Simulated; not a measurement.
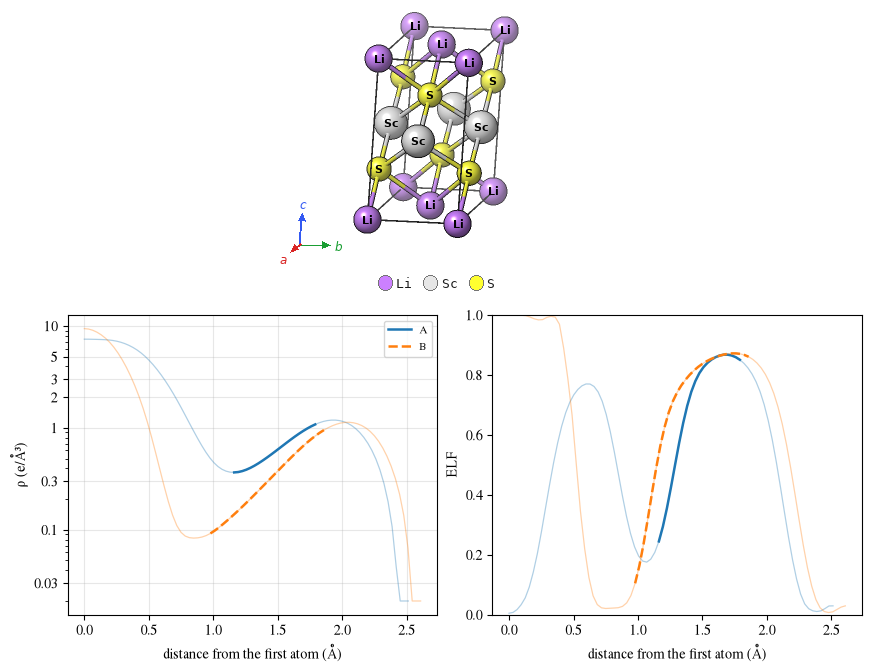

LiScS2. Valence pseudo-density and electron localisation function along straight lines between neighbouring atoms. Thin, pale parts lie inside the atomic spheres. The structure is drawn too.

Space group C2/m; a structure from a database of computed crystals, not necessarily the ambient phase; changed on purpose from its base cell (strained and moved within a subgroup); not relaxed (largest force 0.5 eV/Å); computed pressure about 2 GPa in this cell.

Computed with DFT PBEsol, scalar-relativistic, plane waves, PAW.

In a PAW calculation such maps are meaningful between the atoms, not at the nuclei.

Which curve belongs to which contact (Li–S and Sc–S)? The first atom named is at distance zero.

Answer. Curve A: Sc–S (2.51 Å): ρ at the midpoint is about 0.39 e/Å³; the ELF peaks at about 0.85 in the valence shell of S, 0.8 Å from its nucleus, and is about 0.45 at the midpoint. Curve B: Li–S (2.61 Å): the density is about 0.21 e/Å³ at the midpoint; the ELF peaks at about 0.85 in the valence shell of S, 0.8 Å from its nucleus, and falls to about 0 next to Li; a closed-shell, largely ionic contact.

The PBEsol single point behind this (4 atoms in its input) took 31 s of wall time on one thread (processor not recorded). The command was `dft run input.yaml --threads 1 --pin off --max-ram 1331MiB --backend cpu --events-out ev --progress --plain --runs-dir out`. The program was a development build.
